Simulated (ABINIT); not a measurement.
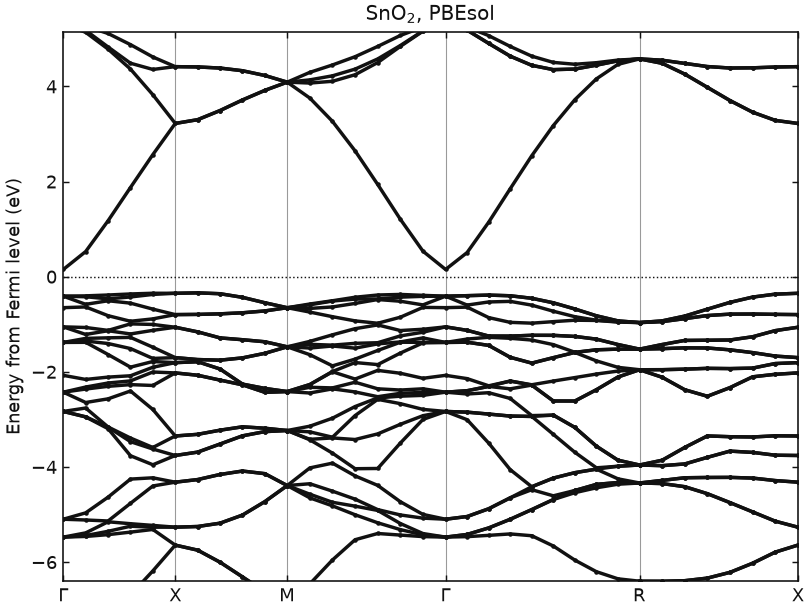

Band structure. Energies are counted from the Fermi level.

> Which Bravais lattice do the labels of the path belong to?

A simple cubic lattice: the path Γ–X–M–Γ–R–X runs through the special points of its Brillouin zone.

The material is SnO₂, space group Pa-3 (No. 205), 12 atoms in the cell; cubic a = 5.175 Å.

ABINIT 10.8.3 (patched build); PBEsol, JTH PAW PBE v2.0, no spin polarisation, no spin-orbit coupling, 5×5×5 k mesh, 626 eV cutoff.

> Metal, semiconductor or insulator, and what is the gap?

A semiconductor. The gap along this path is 0.49 eV and indirect, from the valence-band top between X and M to the conduction-band bottom at Γ; the smallest direct gap is 0.56 eV, at Γ. At X the top valence band lies only 0.01 eV lower.

> What are the direct gaps at M, Γ and R?

The direct gaps are 4.74 eV at M, 0.56 eV at Γ and 5.54 eV at R.

> How much do the top valence band and the lowest conduction band disperse along the path?

The top valence band spans 0.6 eV and the lowest conduction band 4.4 eV.

The PAW data sets were made with another functional. LDA, GGA and most meta-GGA functionals understate gaps. The cell is at −8 GPa in this functional. The usual form of SnO2 is rutile.

Time and hardware: a run of the PBEsol band structure behind this (12 atoms in its input) needed 18 min (wall time) on one thread of AMD EPYC 7R43 (Zen 3). Launch command: `abinit run.abi > log 2>&1`. The host was shared with other jobs.
